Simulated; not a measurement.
## Geometry relaxation of SnO₂ (part 1 of 2)

- system: SnO₂ (6 atoms in the cell)
- method: DFT r2SCAN, scalar-relativistic, plane waves, PAW, no spin polarisation

The structure derives from a Materials Project entry.

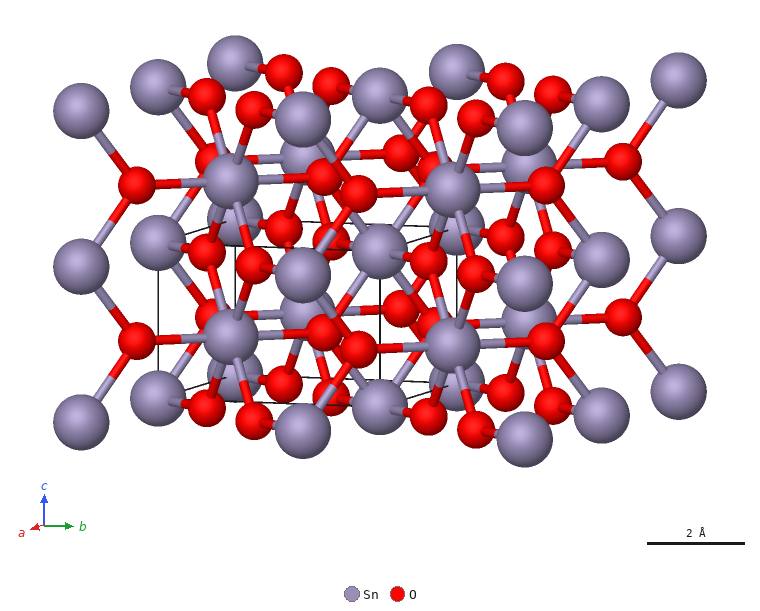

*The input geometry (ball-and-stick view of the cell of the calculation, repeated 2 × 2 × 2, seen slightly off an axis). An atom can appear more than once, as a periodic image.*

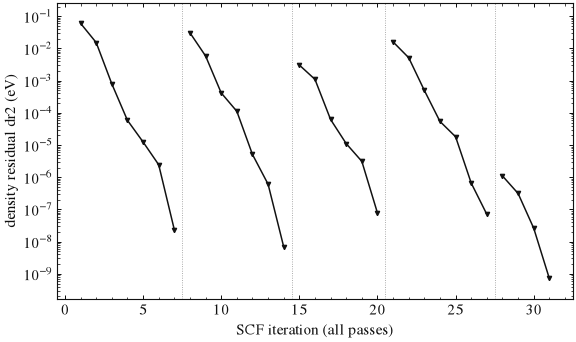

*Convergence of the self-consistent field: density residual dr2 against the SCF iteration. The dotted lines part the SCF passes of the relaxation: geometry steps, rejected trials and re-solves on a re-selected basis.*

The 5 passes take 4 to 7 iterations each, 31 in all.

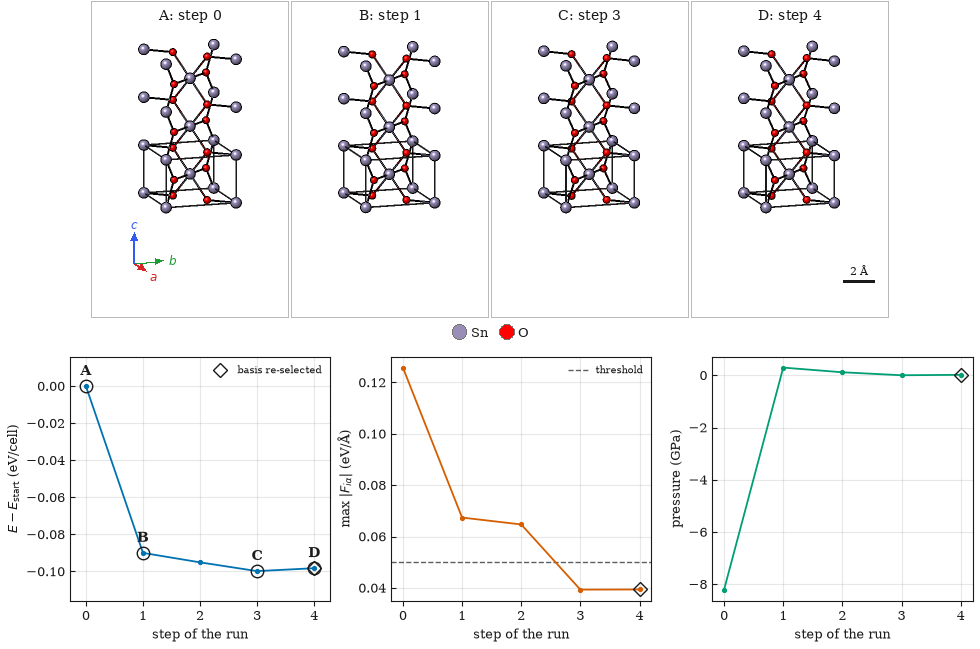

*Frames of the relaxation (ball-and-stick view of the cell of the calculation, repeated 1 × 1 × 3, seen slightly off an axis) above the curves, on which the letters mark them (the first geometry is step 0 here and step 1 in the log).*

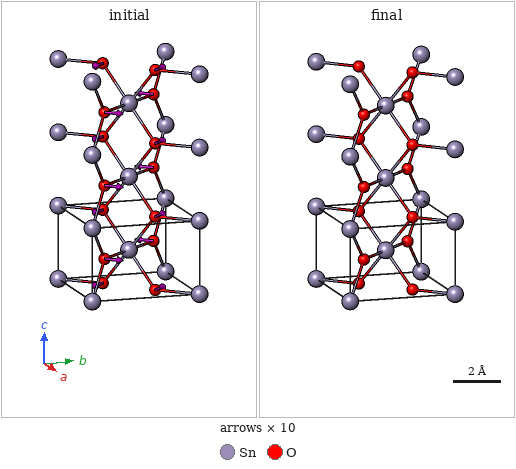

*Before (left) and after (right) the relaxation, at one scale (ball-and-stick view of the cell of the calculation, repeated 1 × 1 × 3, seen slightly off an axis). The pink arrows give the displacements (without the part carried along by the change of the cell), magnified 10 times.*

After 3 geometry steps the energy has fallen by 99.8 meV per cell of the calculation. Largest force component: 0.13 eV/Å at the start, 0.039 eV/Å at the end. Pressure: −8.21 GPa at the start and 0.02 GPa at the end. The largest moves relative to the cell, 0.092 Å, are those of O3, O4, O5 and O6. Sn stays in place. The drawn cell changes as follows: a 4.788 → 4.759 Å (−0.6 %), b 4.867 → 4.759 Å (−2.2 %), c 3.241 → 3.200 Å (−1.2 %); the volume changes by −4.0 %. Among the contacts that change: Sn1–O4 2.096 → 2.057 Å, Sn1–O3 2.092 → 2.067 Å. The space group, which depends on the tolerance, stays Pnnm (No. 58). A last SCF at the same geometry on a re-selected plane-wave basis shifts the energy by +1.6 meV per cell of the calculation. (Atoms are counted from 1 in the order of the input.)

The input that produced these results follows, with the program's output.

Input:
```yaml
crystal:
  lattice:
    - [4.788004, 0.0, 0.0]
    - [0.0, 4.866582, 0.0]
    - [0.0, 0.0, 3.240898]
  atoms:
    - { symbol: Sn, position: [0.5, 0.5, 0.5] }
    - { symbol: Sn, position: [0.0, 0.0, 0.0] }
    - { symbol: O, position: [0.291855, 0.321042, 0.0] }
    - { symbol: O, position: [0.791855, 0.178958, 0.5] }
    - { symbol: O, position: [0.208145, 0.821042, 0.5] }
    - { symbol: O, position: [0.708145, 0.678958, 0.0] }
basis:
  ecutwfc: 500
kpoints:
  mp_grid: { grid: [4, 4, 6] }
hamiltonian:
  xc: r2scan
scf:
  occupations: { method: gaussian, width: 0.1 }
output:
  forces: true
  stress: true
  eigenvalues: true
relax:
  adjacent_minimum: "off"
  f_tol: 0.05
  max_steps: 80
  cell: { stress_tol: 0.5 }
```

Launch command:
```bash
dft run input.yaml --threads 2 --pin off --max-ram 5120MiB --backend cpu --events-out ev --progress --plain --runs-dir out
```

Output:
```
Engine: dft, x86_64-unknown-linux-gnu
Pseudopotentials: kind: paw
Pseudopotential: Sn, paw, valence charge 14, recommended cutoff 500 eV (meta_gga), Sn.paw
Pseudopotential: O, paw, valence charge 6, recommended cutoff 500 eV (meta_gga), O.paw
Functional definition: r2SCAN
  parameter k0 = 0.174
  parameter k1 = 0.065
  parameter a1 = 4.9479
  exchange = r2scan_x(k0 = k0, k1 = k1, a1 = a1)
  correlation = r2scan_c
Crystal: 6 atoms, lattice volume = 75.517 Å³
Basis set: ecut = 500 eV, 1931 PW (Γ), exchange–correlation on 144×144×96 points (64 copies of the dense FFT grid, shifted against one another)
Bands: 32, of which v1, the nominal top of the filled ones, is band 26 counted from 1 (25 counted from 0)
Symmetry: 8 space group operations
Space group: Pnnm (ITA 58), of the structure as read, at distance tolerance 4.2e-5 Å
k-points: 36 of 96
Non-local potential: Sn, projectors of the file, l = 0: 2, l = 1: 2, l = 2: 2, l = 3: 2
Non-local potential: O, projectors of the file, l = 0: 2, l = 1: 2, l = 2: 1
PAW form: soft (Blöchl's): semilocal exchange-correlation on the pseudo side does not see the compensation charge
PAW frozen core: Sn, regenerated for the run's functional (the file was generated under x = pbe(κ = 0.804, μ = 0.2195149727645171), c = pbe(β = 0.06672455060314922))
PAW frozen core: O, regenerated for the run's functional (the file was generated under x = pbe(κ = 0.804, μ = 0.2195149727645171), c = pbe(β = 0.06672455060314922))
PAW one-centre angular grid: Sn, 590 points (default); XC on 249 of its mesh's 2787 points in the sphere
PAW one-centre angular grid: O, 302 points (default); XC on 160 Gauss nodes
Initial density: superposition of atomic densities (neutral atoms: chi_scale 0, normalization atom), corrected by the library's trained network
Initial wavefunctions: pseudopotential atomic-orbital guess
Functional: x = r2scan, c = r2scan; τ floored in thin density (d = 2e-4 eV/Å³)
SCF iter   1: F=—  HF=-14352.236939 eV  |F-HF|=—  |Δ(HF+E_count)|=         —  Δρ=1.03e-2  dr2=6.05e-2  dr2_τ=2.38e-1  ethr=1.77e-3  ⟨swp⟩=5.8  Hψ=4995  notcnv=0
preconditioner: auto → Resta (q_TF=auto, 2.564 Å⁻¹)  ε∞=3.3  [insulator: Δε(μ)=1.460 eV  Ē_g=20.396 eV  σ=0.100 eV  W_gap=1.00  n_scr=18 (ndim 8)  ℏωp=30.8 eV  f_vac=0.031  D(μ)=0.00/eV (n_scr^D=0)  ε∞_Penn≈3.3]
SCF iter   2: F=—  HF=-14352.329748 eV  |F-HF|=—  |Δ(HF+E_count)|=   9.28e-2  Δρ=6.06e-3  dr2=1.53e-2  dr2_τ=1.09e-3  ethr=1.16e-4  ⟨swp⟩=2.0  Hψ=2168  notcnv=0  defer=64
SCF iter   3: F=—  HF=-14352.328582 eV  |F-HF|=—  |Δ(HF+E_count)|=   1.17e-3  Δρ=1.02e-3  dr2=7.96e-4  dr2_τ=1.37e-4  ethr=2.95e-5  ⟨swp⟩=1.0  Hψ=1088  notcnv=0  defer=64
SCF iter   4: F=—  HF=-14352.328592 eV  |F-HF|=—  |Δ(HF+E_count)|=   1.03e-5  Δρ=3.17e-4  dr2=5.87e-5  dr2_τ=5.35e-6  ethr=1.53e-6  ⟨swp⟩=2.3  Hψ=1628  notcnv=0  defer=64
SCF iter   5: F=—  HF=-14352.328599 eV  |F-HF|=—  |Δ(HF+E_count)|=   6.36e-6  Δρ=1.14e-4  dr2=1.25e-5  dr2_τ=6.45e-7  ethr=1.13e-7  ⟨swp⟩=2.1  Hψ=1643  notcnv=0  defer=64
SCF iter   6: F=—  HF=-14352.328596 eV  |F-HF|=—  |Δ(HF+E_count)|=   2.61e-6  Δρ=5.39e-5  dr2=2.45e-6  dr2_τ=7.44e-8  ethr=2.41e-8  ⟨swp⟩=2.8  Hψ=1968  notcnv=0  defer=64
SCF iter   7: F=-14352.328596 eV  HF=-14352.328596 eV  |F-HF|=3.60e-9  |Δ(HF+E_count)|=   5.55e-7  Δρ=5.66e-6  dr2=2.35e-8  dr2_τ=1.57e-9  ethr=1.92e-10  ⟨swp⟩=9.0  Hψ=6031  notcnv=0
SCF 1 converged in 7 iterations: F = -14352.328596 eV  dr2 = 2.35e-8
  greatest PAW one-centre occupation: 0.995 electrons in one spin orbital (limit 2), on the Sn atom at site 0 (counted from 0), in its partial waves of l = 2
relax step   1: F+E_penalty+E_count = -14352.32859566 eV  Δ(F+E_penalty+E_count) = +0.000e0 eV  max|allowed force component| = 1.258e-1 eV/Å  Δτ_max = 0.0000 Å  P = -8.206 GPa  Ω = 75.517 Å³  (7 SCF iters, dr2 threshold 1.00e-7 eV, accepted)
Crystal: 6 atoms, lattice volume = 72.357 Å³
Basis set: ecut = 500 eV, 1851 PW (Γ), exchange–correlation on 144×144×96 points (64 copies of the dense FFT grid, shifted against one another)
Initial density: handed on by an earlier stage of this run
Initial wavefunctions: those handed on with the density
iter 1 solved again at ethr=6.19e-5 eV; its pass at ethr=3.10e-3 eV (dr2=3.22e-2 eV) is discarded
SCF iter   1: F=—  HF=-14352.388862 eV  |F-HF|=—  |Δ(HF+E_count)|=         —  Δρ=7.60e-3  dr2=3.07e-2  dr2_τ=1.17e-1  ethr=6.19e-5  ⟨swp⟩=1.3  Hψ=5837  notcnv=0
preconditioner: auto → Resta (q_TF=auto, 2.582 Å⁻¹)  ε∞=3.3  [insulator: Δε(μ)=1.832 eV  Ē_g=20.850 eV  σ=0.100 eV  W_gap=1.00  n_scr=18 (ndim 8)  ℏωp=31.5 eV  f_vac=0.021  D(μ)=0.00/eV (n_scr^D=0)  ε∞_Penn≈3.3]
SCF iter   2: F=—  HF=-14352.418845 eV  |F-HF|=—  |Δ(HF+E_count)|=   3.00e-2  Δρ=3.32e-3  dr2=5.86e-3  dr2_τ=3.74e-4  ethr=5.91e-5  ⟨swp⟩=2.0  Hψ=1944  notcnv=0
SCF iter   3: F=—  HF=-14352.418556 eV  |F-HF|=—  |Δ(HF+E_count)|=   2.89e-4  Δρ=9.60e-4  dr2=4.17e-4  dr2_τ=4.03e-5  ethr=1.13e-5  ⟨swp⟩=3.0  Hψ=2088  notcnv=0
SCF iter   4: F=—  HF=-14352.418603 eV  |F-HF|=—  |Δ(HF+E_count)|=   4.65e-5  Δρ=3.96e-4  dr2=1.12e-4  dr2_τ=9.21e-6  ethr=8.02e-7  ⟨swp⟩=2.0  Hψ=1646  notcnv=0
SCF iter   5: F=—  HF=-14352.418578 eV  |F-HF|=—  |Δ(HF+E_count)|=   2.46e-5  Δρ=9.72e-5  dr2=5.12e-6  dr2_τ=6.38e-7  ethr=2.16e-7  ⟨swp⟩=2.0  Hψ=1659  notcnv=0
SCF iter   6: F=—  HF=-14352.418578 eV  |F-HF|=—  |Δ(HF+E_count)|=   6.19e-8  Δρ=3.46e-5  dr2=6.10e-7  dr2_τ=3.44e-8  ethr=1.15e-9  ⟨swp⟩=7.1  Hψ=5261  notcnv=0
SCF iter   7: F=-14352.418578 eV  HF=-14352.418578 eV  |F-HF|=2.22e-9  |Δ(HF+E_count)|=   8.27e-8  Δρ=3.13e-6  dr2=6.91e-9  dr2_τ=3.07e-10  ethr=1.15e-9  ⟨swp⟩=5.7  Hψ=4394  notcnv=0
SCF 2 converged in 7 iterations: F = -14352.418578 eV  dr2 = 6.91e-9
  greatest PAW one-centre occupation: 0.996 electrons in one spin orbital (limit 2), on the Sn atom at site 1 (counted from 0), in its partial waves of l = 2
relax step   2: F+E_penalty+E_count = -14352.41857802 eV  Δ(F+E_penalty+E_count) = -8.998e-2 eV  max|allowed force component| = 6.739e-2 eV/Å  Δτ_max = 0.0189 Å  P = +0.294 GPa  Ω = 72.357 Å³  energy of the carried Pulay correction = +1.462e-3 eV  (7 SCF iters, dr2 threshold 6.00e-7 eV, accepted)
Crystal: 6 atoms, lattice volume = 72.437 Å³
Basis set: ecut = 500 eV, 1859 PW (Γ), exchange–correlation on 144×144×96 points (64 copies of the dense FFT grid, shifted against one another)
iter 1 solved again at ethr=5.52e-6 eV; its pass at ethr=3.10e-3 eV (dr2=2.87e-3 eV) is discarded
SCF iter   1: F=—  HF=-14352.419850 eV  |F-HF|=—  |Δ(HF+E_count)|=         —  Δρ=4.30e-3  dr2=3.06e-3  dr2_τ=8.72e-2  ethr=5.52e-6  ⟨swp⟩=3.0  Hψ=5980  notcnv=0
preconditioner: auto → Resta (q_TF=auto, 2.582 Å⁻¹)  ε∞=3.3  [insulator: Δε(μ)=1.804 eV  Ē_g=20.784 eV  σ=0.100 eV  W_gap=1.00  n_scr=18 (ndim 8)  ℏωp=31.5 eV  f_vac=0.025  D(μ)=0.00/eV (n_scr^D=0)  ε∞_Penn≈3.3]
SCF iter   2: F=—  HF=-14352.423540 eV  |F-HF|=—  |Δ(HF+E_count)|=   3.69e-3  Δρ=2.18e-3  dr2=1.10e-3  dr2_τ=9.66e-5  ethr=5.52e-6  ⟨swp⟩=2.0  Hψ=2280  notcnv=0
SCF iter   3: F=—  HF=-14352.423608 eV  |F-HF|=—  |Δ(HF+E_count)|=   6.79e-5  Δρ=4.41e-4  dr2=6.24e-5  dr2_τ=1.91e-5  ethr=2.11e-6  ⟨swp⟩=2.3  Hψ=1397  notcnv=0
SCF iter   4: F=—  HF=-14352.423668 eV  |F-HF|=—  |Δ(HF+E_count)|=   6.02e-5  Δρ=1.94e-4  dr2=1.11e-5  dr2_τ=1.82e-6  ethr=1.20e-7  ⟨swp⟩=2.0  Hψ=1589  notcnv=0
SCF iter   5: F=—  HF=-14352.423678 eV  |F-HF|=—  |Δ(HF+E_count)|=   1.03e-5  Δρ=9.91e-5  dr2=3.12e-6  dr2_τ=4.23e-7  ethr=2.13e-8  ⟨swp⟩=2.0  Hψ=1518  notcnv=0
SCF iter   6: F=-14352.423682 eV  HF=-14352.423682 eV  |F-HF|=2.29e-10  |Δ(HF+E_count)|=   3.20e-6  Δρ=1.65e-5  dr2=7.79e-8  dr2_τ=8.84e-9  ethr=1.15e-9  ⟨swp⟩=3.4  Hψ=4452  notcnv=0
SCF 3 converged in 6 iterations: F = -14352.423682 eV  dr2 = 7.79e-8
relax step   3: F+E_penalty+E_count = -14352.42368162 eV  Δ(F+E_penalty+E_count) = -5.104e-3 eV  max|allowed force component| = 6.470e-2 eV/Å  Δτ_max = 0.0231 Å  P = +0.115 GPa  Ω = 72.437 Å³  energy of the carried Pulay correction = +1.424e-3 eV  (6 SCF iters, dr2 threshold 6.00e-7 eV, accepted)
Crystal: 6 atoms, lattice volume = 72.485 Å³
Basis set: ecut = 500 eV, 1867 PW (Γ), exchange–correlation on 144×144×96 points (64 copies of the dense FFT grid, shifted against one another)
iter 1 solved again at ethr=3.06e-5 eV; its pass at ethr=3.10e-3 eV (dr2=1.59e-2 eV) is discarded
```

A run of the r2SCAN cell relaxation behind this (6 atoms in its input) took 39 s on 2 threads of Intel Xeon at 2.7 GHz, with a peak memory of 0.57 GiB. The host was shared with other jobs. The program was a development build.
